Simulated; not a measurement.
**Cu2SnTe3: a failed or faulty run and its cure**

System: Cu2SnTe3 (Imm2, 6 atoms in the cell).
Method of the first run: DFT, PBE, plane waves, PAW.

The structure derives from a Materials Project entry. Text and figures count atoms from 1; the logs count them from 0 in places.

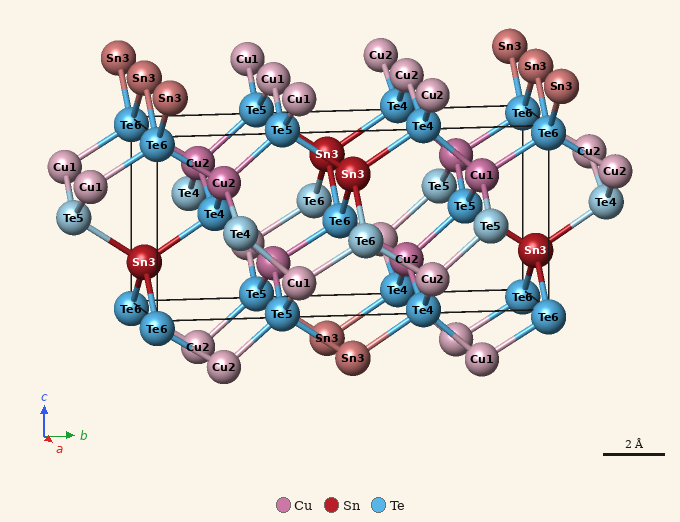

Figure 1. The starting structure (ball-and-stick view of the cell 2 times as large as that of the calculation, set on its symmetry axes, seen slightly off an axis; neighbours outside the cell are drawn fainter; atoms are numbered from 1 in the order of the input). Near neighbours in the crystal (not all of them lie inside the picture): Cu has 4 Te at 2.59 to 2.60 Å; Sn has 4 Te at 2.82 to 2.89 Å; Te has 3 Cu at 2.59 to 2.60 Å and 1 Sn at 2.82 Å; Te has 2 Cu at 2.60 Å and 2 Sn at 2.89 Å.

### Input file, the first run
```yaml
crystal:
  lattice:
    - [-2.204955, 6.546773, 3.056834]
    - [2.204955, -6.546773, 3.056834]
    - [2.204955, 6.546773, -3.056834]
  atoms:
    - { symbol: Cu, position: [0.569143, 0.7394505, 0.8296925] }
    - { symbol: Cu, position: [0.909758, 0.7394505, 0.1703075] }
    - { symbol: Sn, position: [0.266153, 0.766153, 0.5] }
    - { symbol: Te, position: [0.69904, 0.01875, 0.68029] }
    - { symbol: Te, position: [0.33846, 0.01875, 0.31971] }
    - { symbol: Te, position: [0.959448, 0.959448, 0.0] }
basis:
  ecutwfc: 420
kpoints:
  mp_grid: { grid: [10, 10, 10] }
hamiltonian:
  xc: pbe
scf:
  occupations: { method: fermi_dirac, width: 0.3 }
  n_extra_bands: 0
  max_iter: 100
output:
  forces: true
  eigenvalues: true
  stress: true
relax:
  adjacent_minimum: "off"
  f_tol: 0.005
  max_steps: 80
  cell: { stress_tol: 0.05 }
```

Command:
```bash
dft run input.yaml --threads 4 --pin off --max-ram 9216MiB --backend cpu --events-out ev --progress --plain --runs-dir out
```

Hardware: 4 threads of Intel Xeon (Granite Rapids), 16 GiB of memory available, shared host.

### Output (the first run)
```
Error: inconsistent input (scf.n_extra_bands, scf.occupations.method): n_bands = 50 leaves no empty band above the 50 bands per channel that the deck's 100 electrons occupy, and the occupations search for the Fermi level (a smearing at a finite width, or tetrahedra): a level found among occupied bands alone can fill a metal as an insulator; raise scf.n_extra_bands until at least 51 bands are solved (omitted, it auto-derives to 65) (see scf.n_extra_bands in the input reference)
```

> What went wrong, and how is the input to be mended?

The input was spoiled on purpose: too few bands (`scf.n_extra_bands` and `scf.occupations`). Smearing needs empty bands above the Fermi level. The program refused the input: “inconsistent input (scf.n_extra_bands, scf.occupations.method): n_bands = 50 leaves no empty band above the 50 bands per channel that the deck's 100 electrons occupy, and the occupations search for the Fermi level (a smearing at a finite width, or tetrahedra): a level found among occupied bands alone can fill a metal as an insulator …”

A run of the same system that converges differs from this input as follows (lines with − go, lines with + come):
```diff
-  occupations: { method: fermi_dirac, width: 0.3 }
-  n_extra_bands: 0
-  max_iter: 100
+  occupations: { method: gaussian, width: 0.1 }
```

### Output, shortened to warnings, some set-up lines, iterations and results (the second run)
```
Basis set: ecut = 420 eV, 3441 PW (Γ), FFT grids on a1+a2, a2+a3, a3, exchange–correlation on 90×60×108 points (8 copies of the dense FFT grid, shifted against one another)
Symmetry: 4 space group operations
k-points: 171 of 1000 (time reversal used)
Initial density: superposition of atomic densities (neutral atoms: chi_scale 0, normalization atom), corrected by the library's trained network
[...]
SCF iter   1: F=—  HF=-40215.248343 eV  |F-HF|=—  |Δ(HF+E_count)|=         —  Δρ=2.02e-3  dr2=8.26e-3  ethr=1.77e-3  ⟨swp⟩=7.3  Hψ=40701  notcnv=0  defer=141
SCF iter   2: F=—  HF=-40215.248898 eV  |F-HF|=—  |Δ(HF+E_count)|=   5.55e-4  Δρ=2.01e-3  dr2=4.06e-3  ethr=8.26e-6  ⟨swp⟩=2.4  Hψ=19811  notcnv=0  defer=162
SCF iter   3: F=—  HF=-40215.248217 eV  |F-HF|=—  |Δ(HF+E_count)|=   6.80e-4  Δρ=7.70e-4  dr2=2.02e-3  ethr=4.06e-6  ⟨swp⟩=2.0  Hψ=14496  notcnv=0  defer=162
SCF iter   4: F=—  HF=-40215.248167 eV  |F-HF|=—  |Δ(HF+E_count)|=   4.99e-5  Δρ=2.57e-4  dr2=3.79e-4  ethr=2.02e-6  ⟨swp⟩=1.9  Hψ=11061  notcnv=0  defer=162
SCF iter   5: F=—  HF=-40215.248190 eV  |F-HF|=—  |Δ(HF+E_count)|=   2.29e-5  Δρ=1.28e-4  dr2=7.23e-5  ethr=3.79e-7  ⟨swp⟩=2.0  Hψ=12910  notcnv=0  defer=162
[... 30 lines ...]
SCF iter   6: F=—  HF=-40215.249203 eV  |F-HF|=—  |Δ(HF+E_count)|=   8.75e-9  Δρ=5.27e-7  dr2=6.18e-10  ethr=1.84e-12  ⟨swp⟩=2.0  Hψ=12323  notcnv=0
SCF iter   7: F=—  HF=-40215.249203 eV  |F-HF|=—  |Δ(HF+E_count)|=  3.78e-10  Δρ=2.95e-7  dr2=1.71e-10  ethr=1.00e-12  ⟨swp⟩=2.0  Hψ=12188  notcnv=0
SCF iter   8: F=-40215.249203 eV  HF=-40215.249203 eV  |F-HF|=2.91e-11  |Δ(HF+E_count)|=  7.28e-11  Δρ=1.11e-7  dr2=3.73e-11  ethr=1.00e-12  ⟨swp⟩=4.9  Hψ=32800  notcnv=0
SCF 4 converged in 8 iterations: F = -40215.249203 eV  dr2 = 3.73e-11
relax step   4: F+E_penalty+E_count = -40215.24920346 eV  Δ(F+E_penalty+E_count) = -2.346e-4 eV  max|allowed force component| = 3.667e-3 eV/Å  Δτ_max = 0.0000 Å  P = -0.007 …
basis re-selected at this cell: Δ(F+E_penalty+E_count) = -2.346e-4 eV, ΔP = -0.001 GPa vs the last step (what re-selecting the basis moved, of the pressure what is left beyond the Pulay correction that the steps carried, after the strain that the cell walked since its last selection, with what the …
SCF converged after 8 iterations
Free energy (F): -40215.249203 eV
Harris-Foulkes:  -40215.249203 eV  (|F-HF|=2.91e-11)
Internal energy: -40215.244948 eV  (E = F + TS)
E sigma→0 (E₀):  -40215.247076 eV
Entropy (-TS):   -0.004256 eV (-0.709 meV/atom)
Fermi energy:    8.430766 eV
--- Per-component energies (eV) ---
  E_band       = -1959.457498
  E_kinetic    = 1326.283998
  E_local      = -17126.242310  (includes V_loc(G=0)·N_el)
  E_nonlocal   = -169.657054
  E_hartree    = 8533.937564
  E_xc         = -930.571311
  E_vxc        = -634.328129  (∫ρ·V_xc dr)
  E_paw        = -21462.704142  (= ΣΔE_a)
  E_vpaw       = -2423.389846  (= ΣTr[D̂ρ^β])
  E_aug_tail   = -0.000005  (compensation charges beyond the density's cutoff)
  E_ewald      = -10386.291688
  E_smearing   = -0.004256  (= −TS)
  E_closure    = 0.000000  (closes the sum)
  Σ components = -40215.249203   (vs F -40215.249203, Δ=0.00e0)
--- Forces (eV/Å), atoms counted from 1 ---
  atom   1  Cu     0.00000000    -0.00286986     0.00274973
  atom   2  Cu     0.00000000     0.00286986     0.00274973
  atom   3  Sn     0.00000000     0.00000000     0.00366653
  atom   4  Te     0.00000000     0.00153163    -0.00329031
  atom   5  Te     0.00000000    -0.00153163    -0.00329031
  atom   6  Te     0.00000000     0.00000000    -0.00258533
  max |Σ_I F_I| component: 3.47e-8 eV/Å
--- Stress (GPa, compression-positive) ---
       -0.000109       0.000000       0.000000
        0.000000      -0.022028       0.000000
        0.000000       0.000000       0.001950
  P = ⅓ Tr σ = -0.0067 GPa (-0.067 kbar)
--- Relaxed structure (3 steps of the walk, 3 accepted, 1 SCFs on fresh bases) ---
  F+E_penalty+E_count = -40215.24920346 eV   max|allowed force component| = 3.667e-3 eV/Å   (the final SCF, on the basis selected at the relaxed cell)
  cell:  # Å, volume = 177.5472 Å³
    - [-2.205040017991455, 6.5630211339588005, 3.067139566987688]
    - [2.205040017991455, -6.5630211339588005, 3.067139566987688]
    - [2.205040017991455, 6.5630211339588005, -3.067139566987688]
  atoms:
[...]
```

### The two runs side by side

| quantity | the first run | the second run |
| --- | --- | --- |
| outcome | refused | converged |
| free energy per atom (eV) | – | −6702.5415 |
| gap on the mesh (eV) | – | 0.00 |
| pressure (GPa) | – | −0.01 |
| volume per atom (Å³) | – | 29.59 |
| largest force (eV/Å) | – | 0.004 |
| SCF iterations | – | 32 |
| irreducible k-points | – | 171 |
